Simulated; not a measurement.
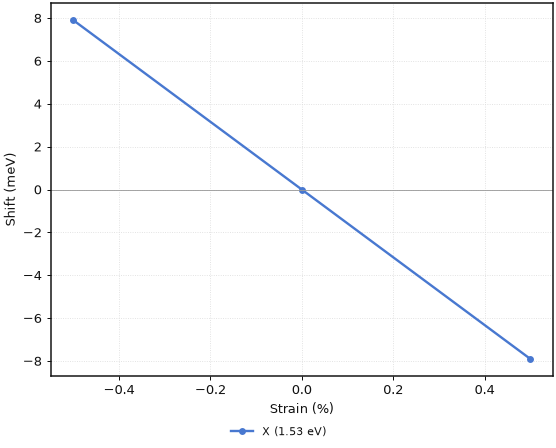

Shifts of the lowest conduction level at the points named, against the centre of the valence top at Γ (unstrained energies in the legend). The lowest empty level at Γ is degenerate or close to the next one, and isn't followed.

System: antifluorite-type Be₂C, space group Fm-3m, 3 atoms in the primitive cell, in a cell relaxed beforehand; cubic a = 4.321 Å. Here all lengths are changed by ±0.5 %, and the atoms are carried along without relaxing. r2SCAN, built-in PAW set, no spin polarisation, no spin-orbit coupling, 8×8×8 k mesh, 500 eV cutoff, fixed occupations.

### How fast does each conduction level move?

For each 1 % of strain: −16 meV at X. Over dlnV = 3 % that gives deformation potentials of −0.5 eV at X, against the valence top.

The PAW data sets were made with another functional. LDA, GGA and most meta-GGA functionals understate gaps.

Timing: 3 timed runs behind this (inputs of 3 atoms) needed 0.64 to 0.66 s of wall time each, on one thread of AMD EPYC 9R45 (Zen 5). The hosts were shared, so the times are rough. The program was a development build.
